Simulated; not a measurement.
## SnSeS: single-point calculation

The run: single-point calculation of SnSeS (slab, 6 atoms in the cell). Method and program: DFT PBE+D3(BJ), scalar-relativistic, plane waves, PAW, no spin polarisation.

The structure derives from a Materials Project entry.

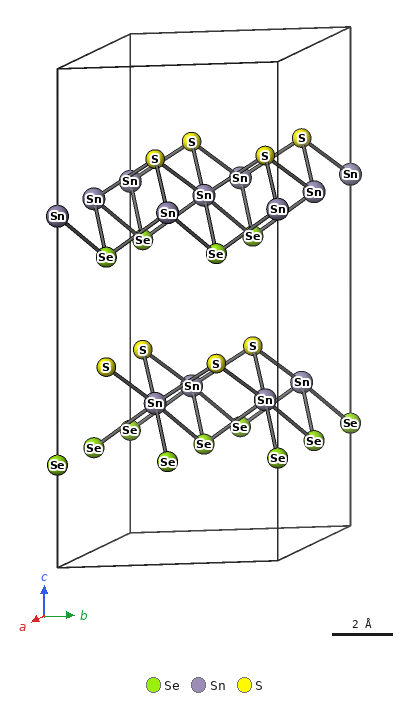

*The input geometry (ball-and-stick view of the 2 × 2 repeat of the cell, with the vacuum cut short, seen slightly off an axis).*

Near neighbours in the crystal (not all of them lie inside the picture): Se has 3 Sn at 2.70 Å; Sn has 3 S at 2.61 Å and 3 Se at 2.70 Å; S has 3 Sn at 2.61 Å.

**Input**
```yaml
crystal:
  lattice:
    - [3.7452215582, 0.0, 0.0]
    - [-1.8726107791, 3.2434570122, 0.0]
    - [0.0, 0.0, 23.6676266893]
  atoms:
    - { symbol: Se, position: [0.0, 0.0, 0.1901331324] }
    - { symbol: Sn, position: [0.3333333333, 0.6666666667, 0.2586069] }
    - { symbol: S, position: [0.6666666667, 0.3333333333, 0.3204298194] }
    - { symbol: Se, position: [0.6666666667, 0.3333333333, 0.4776065422] }
    - { symbol: Sn, position: [1.0, 1.0, 0.5460803097] }
    - { symbol: S, position: [1.3333333333, 0.6666666667, 0.6079032291] }
basis:
  ecutwfc: 420
kpoints:
  mp_grid: { grid: [9, 9, 1] }
hamiltonian:
  xc: pbe
  dispersion: d3bj
scf:
  occupations: { method: gaussian, width: 0.05 }
output:
  forces: true
  eigenvalues: true
efield:
  axis: 3
  dipole_correction: true
  ramp_width: 0.04
```

Hardware: 4 threads of Arm Neoverse N1, 98 GiB of memory available, shared host.

Launch command:
```bash
dft run input.yaml --threads 4 --pin off --max-ram 12288MiB --backend cpu --events-out ev --progress --plain --runs-dir out
```

**What the program printed**
```
Engine: dft, aarch64-unknown-linux-gnu
Pseudopotentials: kind: paw
Pseudopotential: Se, paw, valence charge 16, recommended cutoff 420 eV (normal), Se.paw
Pseudopotential: Sn, paw, valence charge 14, recommended cutoff 420 eV (normal), Sn.paw
Pseudopotential: S, paw, valence charge 6, recommended cutoff 420 eV (normal), S.paw
Functional definition: PBE
  parameter kappa = 0.804
  parameter beta = 0.06672455060314922
  exchange = pbe_x(kappa = kappa, mu = beta*pi^2/3)
  correlation = pbe_c(beta = beta)
Crystal: 6 atoms, lattice volume = 287.502 Å³
Basis set: ecut = 420 eV, 5647 PW (Γ), exchange–correlation on 54×54×320 points (8 copies of the dense FFT grid, shifted against one another)
Bands: 44, of which v1, the nominal top of the filled ones, is band 36 counted from 1 (35 counted from 0)
Symmetry: 6 space group operations
Space group: P3m1 (ITA 156), of the structure as read, at distance tolerance 6.6e-5 Å
k-points: 12 of 81 (time reversal used)
Non-local potential: Se, projectors of the file, l = 0: 2, l = 1: 2, l = 2: 3, l = 3: 1
Non-local potential: Sn, projectors of the file, l = 0: 2, l = 1: 2, l = 2: 2, l = 3: 2
Non-local potential: S, projectors of the file, l = 0: 2, l = 1: 2, l = 2: 2
PAW form: soft (Blöchl's): semilocal exchange-correlation on the pseudo side does not see the compensation charge
PAW one-centre angular grid: Se, 590 points (default); XC on 64 Gauss nodes
PAW one-centre angular grid: Sn, 590 points (default); XC on 64 Gauss nodes
PAW one-centre angular grid: S, 110 points (default); XC on 64 Gauss nodes
Initial density: superposition of atomic densities (neutral atoms: chi_scale 0, normalization atom), corrected by the library's trained network
Initial wavefunctions: pseudopotential atomic-orbital guess
Functional: x = pbe(κ = 0.804, μ = 0.2195149727645171), c = pbe(β = 0.06672455060314922)
SCF iter   1: F=—  HF=-24794.379164 eV  |F-HF|=—  |Δ(HF+E_count)|=         —  Δρ=1.81e-3  dr2=5.20e-2  ethr=1.77e-3  p=-0.054 e·Å  D=-3.42e-2 V/Å  ΔV_dip=0.81 eV  dr2_dipole=1.58e-2  V_vac-E_F(+/−)=5.98/5.17 eV  ⟨swp⟩=8.3  Hψ=2332  notcnv=0  defer=6
efield: sawtooth ramp at fractional position 0.8790 (placed from the atoms, in the widest stretch of the axis that holds none; the zero of the levels goes with the place), width 0.0400; the density the first Hamiltonian is built on has a dipole p = -0.054 e·Å; the dipole correction subtracts the counter field D = -3.42e-2 V/Å, which shifts the + side's vacuum level by +0.81 eV against the − side's; the planar-averaged density in the ramp window peaks in size at 4.2e-5 e/Å³
preconditioner: auto → Resta (q_TF=auto, 2.166 Å⁻¹)  ε∞=2.0  [insulator: Δε(μ)=0.761 eV  Ē_g=15.679 eV  σ=0.050 eV  W_gap=1.00  n_scr=58 (ndim 8)  ℏωp=15.8 eV  f_vac=0.482  D(μ)=0.00/eV (n_scr^D=0)  ε∞_Penn≈2.0  vacuum switching on, ρ_ref=1.8e-2 e/Å³]
SCF iter   2: F=—  HF=-24794.387148 eV  |F-HF|=—  |Δ(HF+E_count)|=   7.98e-3  Δρ=2.26e-3  dr2=9.88e-2  ethr=7.22e-5  p=0.002 e·Å  D=1.29e-3 V/Å  ΔV_dip=-0.03 eV  dr2_dipole=5.64e-2  V_vac-E_F(+/−)=5.62/5.65 eV  ⟨swp⟩=3.3  Hψ=888  notcnv=0  defer=42
SCF iter   3: F=—  HF=-24794.371327 eV  |F-HF|=—  |Δ(HF+E_count)|=   1.58e-2  Δρ=4.53e-4  dr2=1.10e-3  ethr=7.22e-5  p=-0.044 e·Å  D=-2.75e-2 V/Å  ΔV_dip=0.65 eV  dr2_dipole=1.16e-4  V_vac-E_F(+/−)=5.97/5.32 eV  ⟨swp⟩=2.5  Hψ=647  notcnv=0  defer=42
SCF iter   4: F=—  HF=-24794.371777 eV  |F-HF|=—  |Δ(HF+E_count)|=   4.50e-4  Δρ=1.89e-4  dr2=1.94e-4  ethr=1.53e-6  p=-0.044 e·Å  D=-2.76e-2 V/Å  ΔV_dip=0.65 eV  dr2_dipole=4.42e-6  V_vac-E_F(+/−)=5.98/5.32 eV  ⟨swp⟩=2.8  Hψ=1012  notcnv=0  defer=40
SCF iter   5: F=—  HF=-24794.371870 eV  |F-HF|=—  |Δ(HF+E_count)|=   9.39e-5  Δρ=1.07e-4  dr2=2.08e-4  ethr=2.69e-7  p=-0.045 e·Å  D=-2.86e-2 V/Å  ΔV_dip=0.68 eV  dr2_dipole=8.91e-6  V_vac-E_F(+/−)=6.01/5.33 eV  ⟨swp⟩=2.0  Hψ=609  notcnv=0  defer=40
SCF iter   6: F=—  HF=-24794.371856 eV  |F-HF|=—  |Δ(HF+E_count)|=   1.47e-5  Δρ=5.37e-5  dr2=1.41e-5  ethr=2.69e-7  p=-0.045 e·Å  D=-2.83e-2 V/Å  ΔV_dip=0.67 eV  dr2_dipole=2.05e-8  V_vac-E_F(+/−)=6.00/5.33 eV  ⟨swp⟩=1.9  Hψ=565  notcnv=0  defer=40
SCF iter   7: F=—  HF=-24794.371851 eV  |F-HF|=—  |Δ(HF+E_count)|=   4.69e-6  Δρ=1.69e-5  dr2=7.75e-7  ethr=1.95e-8  p=-0.045 e·Å  D=-2.83e-2 V/Å  ΔV_dip=0.67 eV  dr2_dipole=4.87e-9  V_vac-E_F(+/−)=6.00/5.33 eV  ⟨swp⟩=2.0  Hψ=787  notcnv=0  defer=40
SCF iter   8: F=-24794.371852 eV  HF=-24794.371852 eV  |F-HF|=1.24e-7  |Δ(HF+E_count)|=   5.27e-7  Δρ=6.29e-6  dr2=9.52e-8  ethr=1.39e-10  p=-0.045 e·Å  D=-2.83e-2 V/Å  ΔV_dip=0.67 eV  dr2_dipole=1.77e-9  V_vac-E_F(+/−)=6.00/5.33 eV  ⟨swp⟩=11.9  Hψ=2754  notcnv=0
SCF 1 converged in 8 iterations: F = -24794.371852 eV  dr2 = 9.52e-8
  greatest PAW one-centre occupation: 1.000 electrons in one spin orbital (limit 2), on the Se atom at site 0 (counted from 0), in its partial waves of l = 2
```

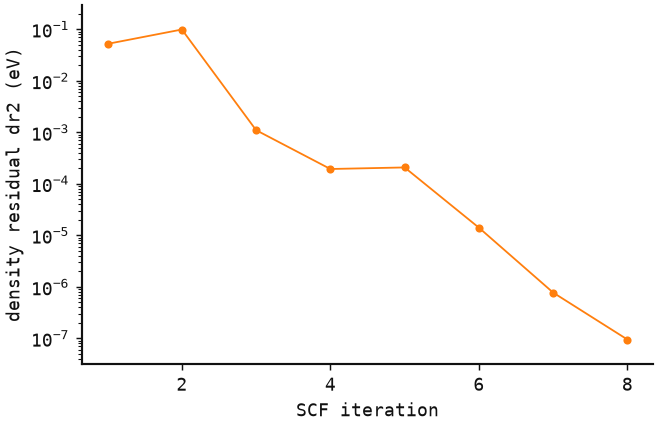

*Convergence of the self-consistent field: density residual dr2 against the SCF iteration.*

The residual falls almost steadily, with no more than small rises.

```
SCF converged after 8 iterations
Free energy (F): -24794.371852 eV
Harris-Foulkes:  -24794.371852 eV  (|F-HF|=1.24e-7)
Internal energy: -24794.371852 eV  (E = F + TS)
E sigma→0 (E₀):  -24794.371852 eV
Fermi energy:    1.198508 eV
Dipole field:    D = -0.028355 V/Å  (p = -0.045052 e·Å, saw-weighted, corrected)
Work function:   Φ+ = 6.0017 eV   Φ− = 5.3306 eV
Levels:          The Fermi level and band energies are counted from a zero that moves with the ramp; work functions are not
--- Per-component energies (eV) ---
  E_band       = -1465.415980
  E_kinetic    = 823.917683
  E_local      = -42887.713569  (includes V_loc(G=0)·N_el)
  E_nonlocal   = -1195.706112
  E_hartree    = 21326.661565
  E_xc         = -1163.719763
  E_vxc        = -558.911626  (∫ρ·V_xc dr)
  E_paw        = -13306.793371  (= ΣΔE_a)
  E_vpaw       = -299.534008  (= ΣTr[D̂ρ^β])
  E_aug_tail   = -0.001191  (compensation charges beyond the density's cutoff)
  E_efield     = 0.000639  (sawtooth field / dipole correction)
  E_vefield    = -0.810656  (∫n·V_field dr)
  E_ewald      = 11610.606607
  E_disp       = -1.624340  (pairwise vdW)
  E_smearing   = -0.000000  (= −TS)
  E_closure    = 0.000000  (closes the sum)
  Σ components = -24794.371852   (vs F -24794.371852, Δ=0.00e0)
--- Forces (eV/Å), atoms counted from 1 ---
  atom   1  Se    -0.00000000     0.00000000    -0.00112195
  atom   2  Sn    -0.00000000     0.00000000     0.01039344
  atom   3  S      0.00000000    -0.00000000     0.00885120
  atom   4  Se    -0.00000000     0.00000000    -0.01859864
  atom   5  Sn    -0.00000000     0.00000000    -0.00176060
  atom   6  S      0.00000000    -0.00000000     0.00220520
  max |Σ_I F_I| component: 3.14e-5 eV/Å
--- Band table (eV; the first three rows and the last of 12) ---
  k-point 0: bands = ["-46.0519", "-46.0519", "-46.0341", "-46.0341", "-46.0267", "-45.7231", "-45.7231", "-45.7074", "-45.7074", "-45.7006", "-20.6373", "-20.6373", "-20.5994", "-20.5822", "-20.5822", "-20.3030", "-20.3030", "-20.2650", "-20.2479", "-20.2479", "-13.1135", "-12.7779", "-11.6092", "-11.2681", "-5.0020", "-4.5923", "-0.8632", "-0.3995", "-0.3995", "-0.1784", "-0.0505", "-0.0505", "0.5490", "0.5490", "0.8723", "0.8723", "2.2163", "2.7661", "3.8632", "4.2145", "5.3731", "5.3731", "5.7094", "5.7094"]
  k-point 1: bands = ["-46.0519", "-46.0518", "-46.0341", "-46.0341", "-46.0266", "-45.7231", "-45.7230", "-45.7074", "-45.7074", "-45.7005", "-20.6429", "-20.6315", "-20.5954", "-20.5861", "-20.5820", "-20.3085", "-20.2972", "-20.2610", "-20.2518", "-20.2477", "-12.9874", "-12.6517", "-11.5196", "-11.1785", "-5.0255", "-4.6296", "-1.2181", "-0.8873", "-0.7473", "-0.6530", "-0.3070", "-0.2076", "-0.0914", "0.1830", "0.5180", "0.8450", "2.7337", "3.1791", "4.4718", "4.8153", "5.2565", "5.6407", "5.6537", "5.9909"]
  k-point 2: bands = ["-46.0519", "-46.0516", "-46.0342", "-46.0341", "-46.0265", "-45.7231", "-45.7228", "-45.7075", "-45.7074", "-45.7004", "-20.6592", "-20.6191", "-20.5969", "-20.5818", "-20.5793", "-20.3249", "-20.2848", "-20.2626", "-20.2475", "-20.2450", "-12.6246", "-12.2887", "-11.2888", "-10.9480", "-5.2322", "-4.8716", "-2.4824", "-2.1287", "-1.2581", "-1.1628", "-0.9321", "-0.8200", "-0.5557", "0.0440", "0.3865", "0.7177", "2.6797", "3.0318", "4.7194", "5.1762", "6.0935", "6.1847", "6.4544", "6.5274"]
  k-point 11: bands = ["-46.0515", "-46.0514", "-46.0343", "-46.0343", "-46.0262", "-45.7227", "-45.7226", "-45.7076", "-45.7076", "-45.7001", "-20.6543", "-20.6510", "-20.5838", "-20.5832", "-20.5612", "-20.3198", "-20.3167", "-20.2495", "-20.2489", "-20.2268", "-11.0359", "-11.0158", "-10.7089", "-10.6576", "-6.6445", "-6.3088", "-3.3837", "-3.1889", "-3.0056", "-2.8723", "-2.7942", "-2.5276", "-0.6282", "-0.3568", "-0.1729", "0.0967", "2.5193", "2.8511", "5.8448", "6.0106", "6.2250", "6.5274", "7.3009", "7.6410"]
```

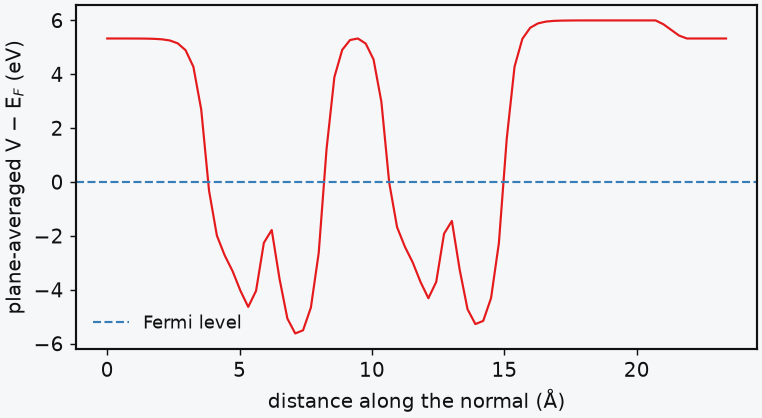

*Plane average of the electrostatic potential energy of an electron across the cell, from the Fermi level.*

The vacuum level lies 6.00 eV above the Fermi level on the upper side and 5.33 eV on the lower.

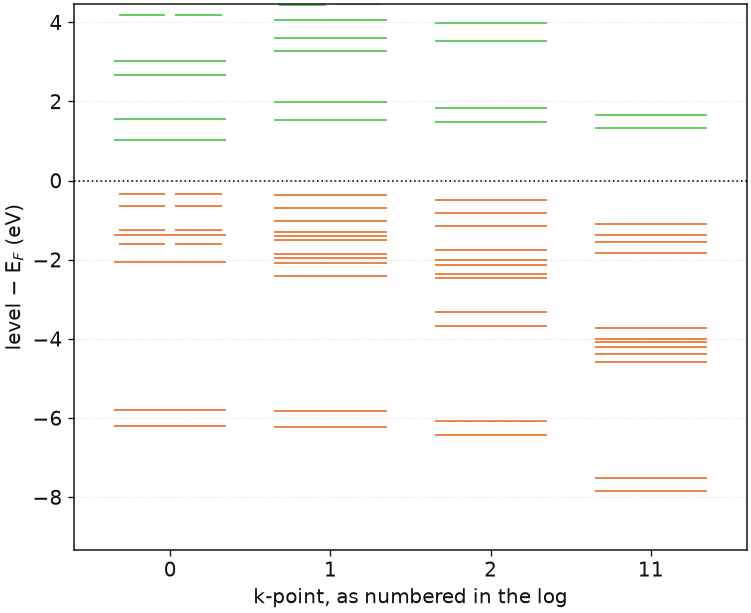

*Kohn–Sham levels near the Fermi level (dotted) at the few k-points that the log prints; levels within 0.02 eV of each other stand side by side.*

Among these points the highest filled and lowest empty levels are 1.34 eV apart; the gap on the full mesh, 0.66 eV, has an edge at a point that isn't printed.

**Key numbers**

```json
{"quantity": "outcome", "value": "converged"}
{"quantity": "electrons treated", "value": "72"}
{"quantity": "free energy", "value": "−24794.3719 eV"}
{"quantity": "vacuum level above the Fermi level, top face", "value": "6.00 eV"}
{"quantity": "vacuum level above the Fermi level, bottom face", "value": "5.33 eV"}
{"quantity": "Fermi energy", "value": "1.199 eV"}
{"quantity": "gap on the k-point mesh", "value": "0.66 eV"}
{"quantity": "work function (upper face)", "value": "6.00 eV"}
{"quantity": "largest force (length of the vector)", "value": "0.019 eV/Å"}
{"quantity": "wall time", "value": "8 s (CPU time 30 s)"}
{"quantity": "peak memory", "value": "0.68 GiB"}
```
